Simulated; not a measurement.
Geometry relaxation of Ge (part 2 of 2)

The same run, continued: Ge (2 atoms in the cell); DFT PBEsol, scalar-relativistic, plane waves, PAW, no spin polarisation; cutoff 420 eV, 12×12×8 k-mesh, Gaussian smearing of 0.15 eV. The structure derives from a Materials Project entry. It belongs to a series of runs on one base structure; here: a zone-boundary wave of random shape, sigma 0.05 A; relaxed back.

Geometry of the input (Å; fractional positions):
```
0.0000  0.0000  -2.6427
2.7652  0.0000  0.0000
0.0000  -5.0390  0.0000
Ge 0.0172  0.4772  0.0168
Ge -0.0172  0.0228  0.4832
```

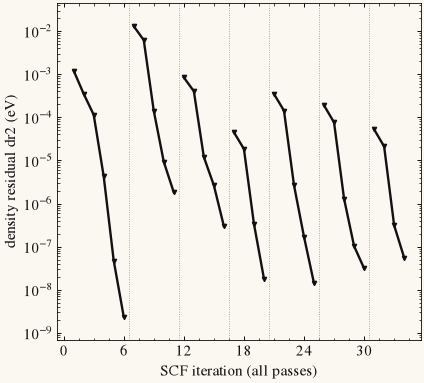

Convergence of the self-consistent field: density residual dr2 against the SCF iteration. The dotted lines part the SCF passes of the relaxation: geometry steps, rejected trials and re-solves on a re-selected basis. The 7 passes take 4 to 6 iterations each, 34 in all.

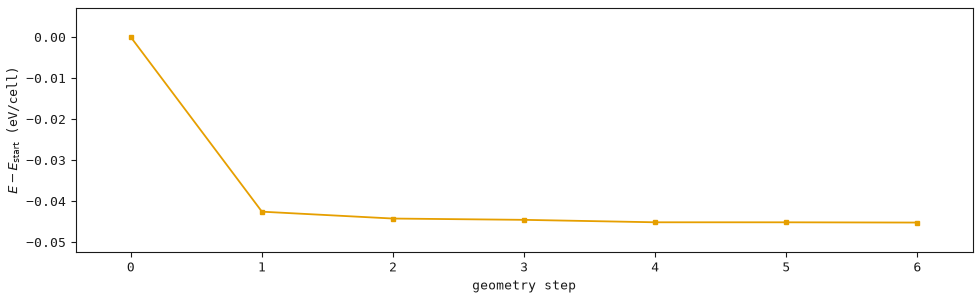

Progress of the relaxation, step by step (the first geometry is step 0 here and step 1 in the log).

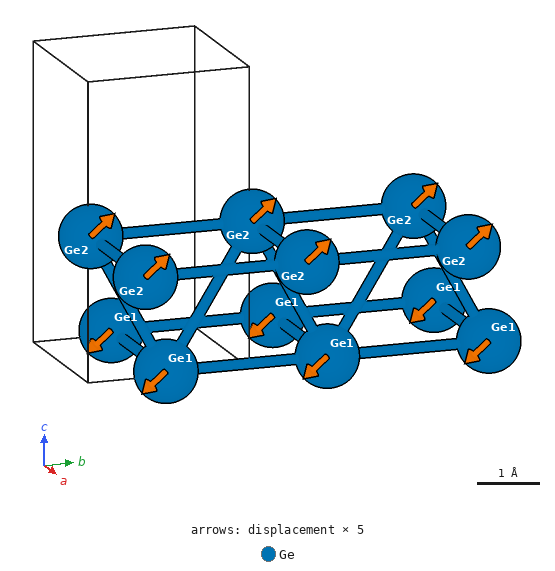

The starting structure with the displacements as orange arrows, magnified 5 times (ball-and-stick view of the cell of the calculation, repeated 2 × 3 × 1, seen slightly off an axis). The largest moves, 0.12 Å, are those of Ge1 and Ge2. The cell doesn't change. Among the contacts that change: Ge1–Ge2 2.794 → 3.011 Å. The space group (tolerance 0.01 Å) goes from P-1 (No. 2) to Pmma (No. 51). The energy falls by 45.2 meV per cell of the calculation in 6 geometry steps. The largest force component goes from 0.5 to 0.00072 eV/Å. (Atoms are counted from 1 in the order of the input.)

```
SCF converged after 4 iterations
Free energy (F): -8506.634995 eV
Harris-Foulkes:  -8506.634995 eV  (|F-HF|=1.03e-7)
Internal energy: -8506.627481 eV  (E = F + TS)
E sigma→0 (E₀):  -8506.631238 eV
Entropy (-TS):   -0.007515 eV (-3.757 meV/atom)
Fermi energy:    11.192109 eV
--- Per-component energies (eV) ---
  E_band       = -222.865539
  E_kinetic    = 222.448299
  E_local      = -4284.027559  (includes V_loc(G=0)·N_el)
  E_nonlocal   = 835.960417
  E_hartree    = 1875.484652
  E_xc         = -150.654688
  E_vxc        = -130.251498  (∫ρ·V_xc dr)
  E_paw        = -3953.612994  (= ΣΔE_a)
  E_vpaw       = -617.977976  (= ΣTr[D̂ρ^β])
  E_aug_tail   = 0.000653  (compensation charges beyond the density's cutoff)
  E_ewald      = -3054.062134
  E_core_change = 1.835872  (= ΣΔE_core)
  E_smearing   = -0.007515  (= −TS)
  E_closure    = -0.000000  (closes the sum)
  Σ components = -8506.634995   (vs F -8506.634995, Δ=0.00e0)
--- Forces (eV/Å), atoms counted from 1 ---
  atom   1  Ge    -0.00072442    -0.00016029     0.00059791
  atom   2  Ge     0.00072442     0.00016029    -0.00059791
  max |Σ_I F_I| component: 0.00e0 eV/Å
--- Stress (GPa, compression-positive) ---
        1.966918      -0.000411       0.000023
       -0.000411      -1.372368       0.000000
        0.000023       0.000000       0.632819
  P = ⅓ Tr σ = 0.4091 GPa (4.091 kbar)
--- Band table (eV; the first three rows and the last of 580) ---
  k-point 0: bands = ["-13.6011", "-13.5851", "-13.5207", "-13.4675", "-13.4581", "-13.3915", "-13.3611", "-13.3353", "-13.3344", "-13.3263", "-2.2370", "2.5139", "5.2646", "16.4202", "18.1436", "18.9173", "19.1257", "21.4561"]
  k-point 1: bands = ["-13.5987", "-13.5847", "-13.5214", "-13.4773", "-13.4475", "-13.3894", "-13.3636", "-13.3380", "-13.3336", "-13.3266", "-2.1463", "1.9438", "6.0156", "16.4892", "17.9920", "18.2322", "18.8682", "21.2702"]
  k-point 2: bands = ["-13.5926", "-13.5835", "-13.5227", "-13.4907", "-13.4319", "-13.3835", "-13.3711", "-13.3442", "-13.3326", "-13.3274", "-1.8742", "0.9525", "7.5475", "15.7903", "16.8254", "18.4954", "18.6569", "20.9253"]
  k-point 579: bands = ["-13.5176", "-13.5176", "-13.5040", "-13.5040", "-13.4377", "-13.4377", "-13.3383", "-13.3383", "-13.2445", "-13.2445", "7.5103", "7.5105", "8.8931", "8.8933", "9.3352", "9.3353", "14.6555", "14.6556"]
--- Relaxed structure (7 steps of the walk, 7 accepted, 0 SCFs on fresh bases) ---
  F+E_penalty+E_count = -8506.63499539 eV   max|allowed force component| = 7.244e-4 eV/Å
  atoms:
    - { symbol: Ge, position: [0.000322639605213686, 0.4518052652470051, -4.886838809938953e-6] }
    - { symbol: Ge, position: [-0.000322639605213686, 0.048194734752994794, 0.50000488683881] }
```

Trajectory as extended XYZ (Å, eV, eV/Å), 7 frames, from step=1 to step=7
```
2
Lattice="0.0000 0.0000 -2.6427 2.7652 0.0000 0.0000 0.0000 -5.0390 0.0000" Properties=species:S:1:pos:R:3:forces:R:3 step=1 energy=-8506.58980
Ge    1.3195   -0.0848   -0.0454    0.0211   0.4990   0.0311
Ge    0.0631   -2.4347    0.0454   -0.0211  -0.4990  -0.0311
2
Lattice="0.0000 0.0000 -2.6427 2.7652 0.0000 0.0000 0.0000 -5.0390 0.0000" Properties=species:S:1:pos:R:3:forces:R:3 step=2 energy=-8506.63234
Ge    1.3100   -0.0148   -0.0033   -0.0162   0.0868   0.0026
Ge    0.0726   -2.5047    0.0033    0.0162  -0.0868  -0.0026
2
Lattice="0.0000 0.0000 -2.6427 2.7652 0.0000 0.0000 0.0000 -5.0390 0.0000" Properties=species:S:1:pos:R:3:forces:R:3 step=3 energy=-8506.63402
Ge    1.2969    0.0028    0.0010   -0.0155  -0.0170  -0.0008
Ge    0.0857   -2.5223   -0.0010    0.0155   0.0170   0.0008
2
Lattice="0.0000 0.0000 -2.6427 2.7652 0.0000 0.0000 0.0000 -5.0390 0.0000" Properties=species:S:1:pos:R:3:forces:R:3 step=4 energy=-8506.63433
Ge    1.2870    0.0019    0.0008   -0.0136  -0.0118  -0.0006
Ge    0.0956   -2.5214   -0.0008    0.0136   0.0118   0.0006
2
Lattice="0.0000 0.0000 -2.6427 2.7652 0.0000 0.0000 0.0000 -5.0390 0.0000" Properties=species:S:1:pos:R:3:forces:R:3 step=5 energy=-8506.63493
Ge    1.2593    0.0000    0.0001   -0.0059  -0.0003  -0.0001
Ge    0.1233   -2.5195   -0.0001    0.0059   0.0003   0.0001
2
Lattice="0.0000 0.0000 -2.6427 2.7652 0.0000 0.0000 0.0000 -5.0390 0.0000" Properties=species:S:1:pos:R:3:forces:R:3 step=6 energy=-8506.63493
Ge    1.2382   -0.0001    0.0004    0.0065   0.0004  -0.0003
Ge    0.1444   -2.5194   -0.0004   -0.0065  -0.0004   0.0003
2
Lattice="0.0000 0.0000 -2.6427 2.7652 0.0000 0.0000 0.0000 -5.0390 0.0000" Properties=species:S:1:pos:R:3:forces:R:3 step=7 energy=-8506.63500
Ge    1.2493    0.0000   -0.0009   -0.0007  -0.0002   0.0006
Ge    0.1333   -2.5195    0.0009    0.0007   0.0002  -0.0006
```

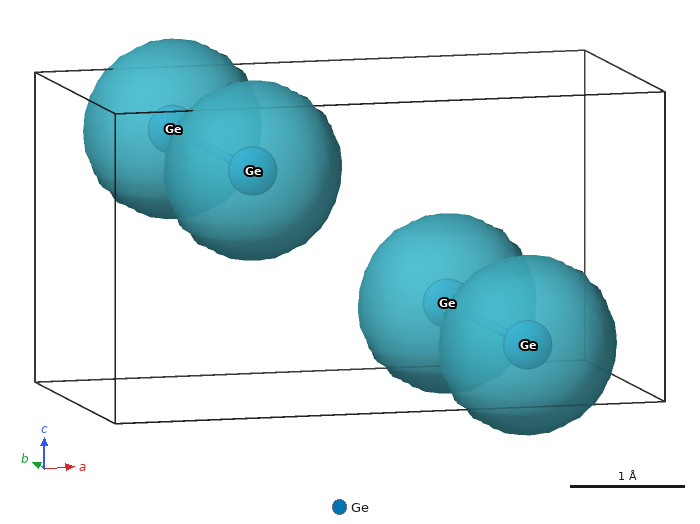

Isosurface of the valence pseudo-density at 0.8 e/Å³ (cyan), seen slightly off an axis. Sticks mark near contacts. The outline is the cell set on symmetry axes. At this value the density breaks into separate islands; it holds about 70 % of the electrons treated as valence (semicore included). It is pinched off along the Ge–Ge (2.64 Å) and Ge–Ge (2.76 Å) contacts. On the grid the lowest density along these lines, outside the cores, is 0.35 e/Å³ (Ge–Ge, 2.64 Å) and 0.28 e/Å³ (Ge–Ge, 2.76 Å). The plotted fields are those of the smooth pseudo-waves, so they aren't physical inside the PAW spheres.

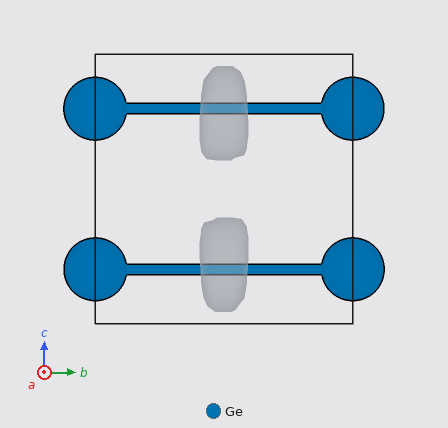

Isosurface of the ELF at 0.55 (grey), seen along the a axis. Only the valence region is drawn (cores and ρ < 0.01 e/Å³ removed). Sticks mark near contacts. The outline is the cell set on symmetry axes. Profiles from the grid: Ge–Ge (2.64 Å): the ELF peaks at about 0.65 between the atoms. Ge–Ge (2.76 Å): the ELF is about 0.55 at the midpoint, which marks nearly free electrons, as in a simple metal.

Results in brief

| quantity | value |
| --- | --- |
| outcome | converged |
| space group (tolerance 0.01 Å) | P-1 (2) → Pmma (51) |
| electrons treated | 28 |
| free energy | −8506.6350 eV |
| Fermi energy | 11.192 eV |
| gap on the k-point mesh | none (metallic) |
| pressure | 0.41 GPa |
| final volume | 36.82 Å³ |
| largest force (length of the vector) at the end | 0.001 eV/Å |
| final cell | a = 2.643 Å, b = 2.765 Å, c = 5.039 Å, α = 90.00°, β = 90.00°, γ = 90.00° |
| wall time | 2.6 min |
| peak memory | 0.63 GiB |

Notes

Warnings of the run: the SCF threshold is looser than advised for the printed stress.

Hardware used: one thread of virtual AMD Turin (Zen 5). The host was shared with other jobs. The program was a development build.
